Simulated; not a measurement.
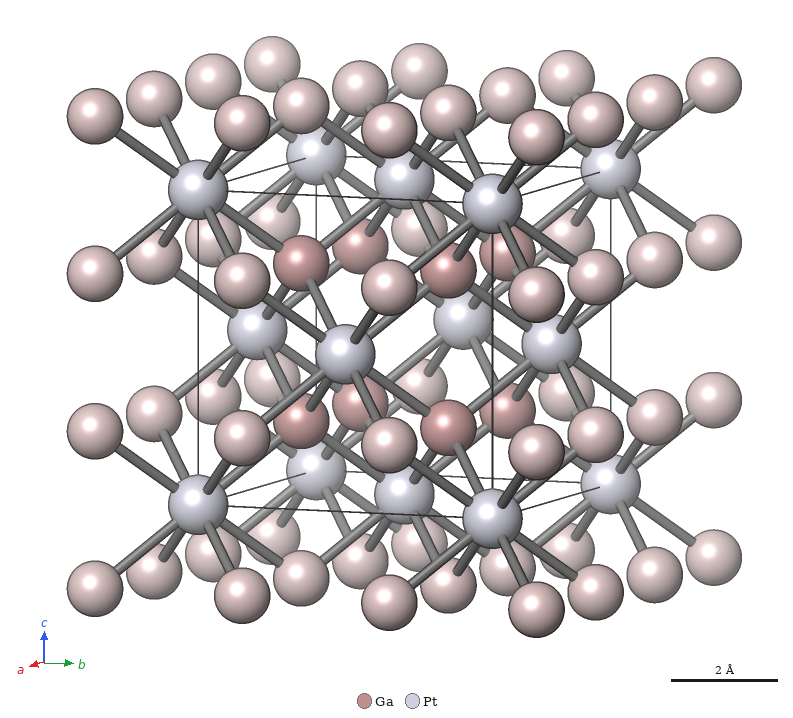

Ball-and-stick representation of a periodic structure, projected from a general direction. One conventional unit cell is framed, with atoms on its boundary repeated. Outside the box, the atoms bonded to those within are drawn, in fainter colours.

In words:

The material is Ga₂Pt. Its lattice is face-centred cubic, its space group Fm-3m (No. 225). In terms of structure types, this is fluorite (CaF₂ type). It has 12 atoms to the cell (8 Ga, 4 Pt). Each Ga has four Pt in a tetrahedral arrangement at about 2.6 Å. Around each Pt lie eight Ga in a cubic arrangement at about 2.6 Å. The bonds build a three-dimensional framework.

The structure was taken from a structure as deposited in the Crystallography Open Database. This is the structure after a relaxation with DFT PBE, scalar-relativistic, plane waves, PAW.

Timing: the PBE cell relaxation behind this (3 atoms in its input) took 18 s on one thread of Arm Neoverse V2, with a peak memory of 0.42 GiB. The host was shared with other jobs. The program was a development build.
